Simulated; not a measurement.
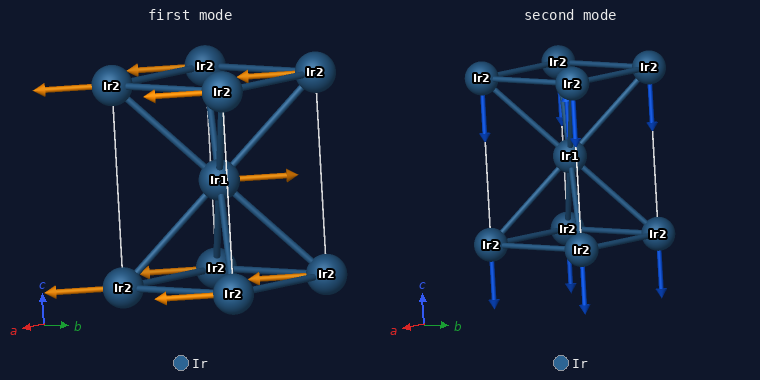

The system is Ir (Fm-3m, No. 225; 2 atoms in the cell); the picture shows the reference structure; its two panels give the patterns of the first and the second mode as arrows. 
- The energy is mapped over two normal modes frozen in (zone-centre modes of the 2-atom cell of this scan, which folds in the wave vector (0, 1/2, 1/2) of the primitive cell).
- Coordinates scanned: (1) amplitude of mode 4 (152 cm⁻¹), largest displacement; (2) amplitude of mode 6 (193 cm⁻¹), largest displacement.
- Nothing is relaxed (the cell and all other modes fixed).
- The scan uses an 11 × 11 grid; 36 points were computed and 85 follow by symmetry.
- Points are written as (first, second).
- All energies are given in meV per cell relative to the lowest grid point.
- Theory: DFT LDA, scalar-relativistic, plane waves, PAW. Settings: cutoff 420 eV, k-mesh 16×16×12 in the order of the run's cell vectors, gaussian smearing 0.15 eV, no spin polarisation.

Its coordinates:

```
CELL_PARAMETERS angstrom
0.00000 -1.90541 -1.90541
0.00000 1.90541 -1.90541
3.81081 0.00000 0.00000
ATOMIC_POSITIONS crystal
Ir 0.50000 0.50000 0.50000
Ir 0.00000 0.00000 0.00000
```

The input of one point:

```yaml
crystal:
  lattice:
    - [0.0, -1.9054060557, -1.9054060557]
    - [0.0, 1.9054060557, -1.9054060557]
    - [3.8108121114, 0.0, 0.0]
  atoms:
    - { symbol: Ir, position: [0.5, 0.5, 0.5] }
    - { symbol: Ir, position: [0.0, 0.0, 0.0] }
basis:
  ecutwfc: 420
kpoints:
  mp_grid: { grid: [16, 16, 12] }
hamiltonian:
  xc: lda
  pseudopotentials: { kind: paw, paw: { folder: soft_1 } }
scf:
  occupations: { method: gaussian, width: 0.15 }
output:
  forces: true
  stress: true
  eigenvalues: true
  write_density: true
  write_potential: true
  elf: true
  volumetric_format: npy
```

Range: amplitude of mode 4 (152 cm⁻¹), largest displacement from −0.096 to 0.096 Å; amplitude of mode 6 (193 cm⁻¹), largest displacement from −0.107 to 0.107 Å.

Predict the map.

The lowest grid point is at (0.000 Å, 0.000 Å). It is the only kind of minimum in the scanned range. The highest grid point, (−0.096 Å, −0.107 Å), lies 517 meV above the lowest.

```csv
"second ↓, first →",−0.096,−0.077,−0.058,−0.038,−0.019,0.000,0.019,0.038,0.058,0.077,0.096
0.107,517,446,391,353,330,323,330,353,391,446,517
0.086,381,316,266,231,210,203,210,231,266,316,381
0.064,277,217,171,139,119,112,119,139,171,217,277
0.043,206,149,105,74,55,49,55,74,105,149,206
0.021,165,109,67,36,18,12,18,36,67,109,165
0.000,151,97,54,24,6,0,6,24,54,97,151
−0.021,165,109,67,36,18,12,18,36,67,109,165
−0.043,206,149,105,74,55,49,55,74,105,149,206
−0.064,277,217,171,139,119,112,119,139,171,217,277
−0.086,381,316,266,231,210,203,210,231,266,316,381
−0.107,517,446,391,353,330,323,330,353,391,446,517
```

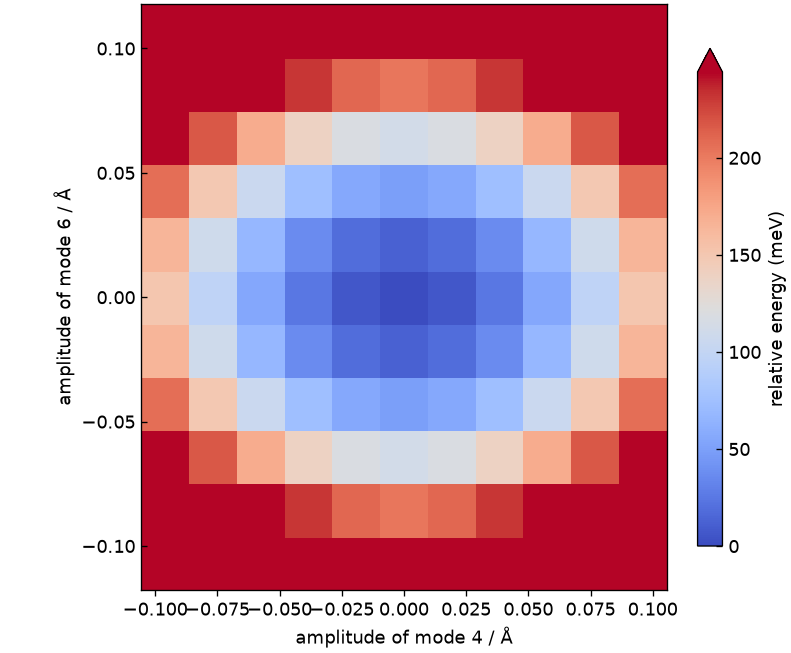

In the figure: one coloured cell a grid point, one colour for all values above the top of the scale.

Each point was launched as `dft run input.yaml --threads 2 --pin off --max-ram 4096MiB --backend cpu --events-out ev --progress --plain --runs-dir out`. Time for the 36 points that were run: 13 min on 2 threads of Arm Neoverse N1, with other jobs on the host.
